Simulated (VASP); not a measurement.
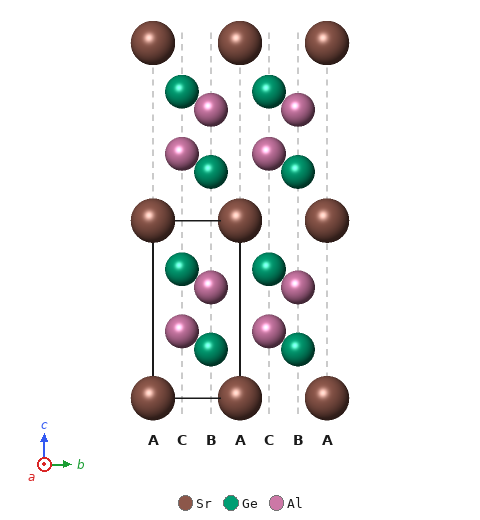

Projection along an edge of the hexagonal mesh, stacking direction c upwards. The dashed lines mark the three columns A (0, 0), B (1/3, 2/3) and C (2/3, 1/3). The sequence starts with the first layer at or above the cell's origin.

SrAl₂Ge₂: a cell listed in the Materials Project, as set up for an electronic-structure calculation.

List the layers of one repeat.

Sr(A) – Ge(B) – Al(C) – Al(B) – Ge(C) (five layers in 7.47 Å).

How are the Ge layers alone stacked?

Ge layers alone: BC, the hexagonal close-packed type.

Which positions between or in the Ge layers do the other atoms fill?

Al: two tetrahedral sites; Sr: one octahedral site (per hexagonal cell).

Run time: the PBE single point behind this (5 atoms in its input) took 74 s (wall time) on one MPI rank of Intel Xeon Platinum 8259CL (Skylake/Cascade Lake). The host was shared with other jobs, which can slow a run.
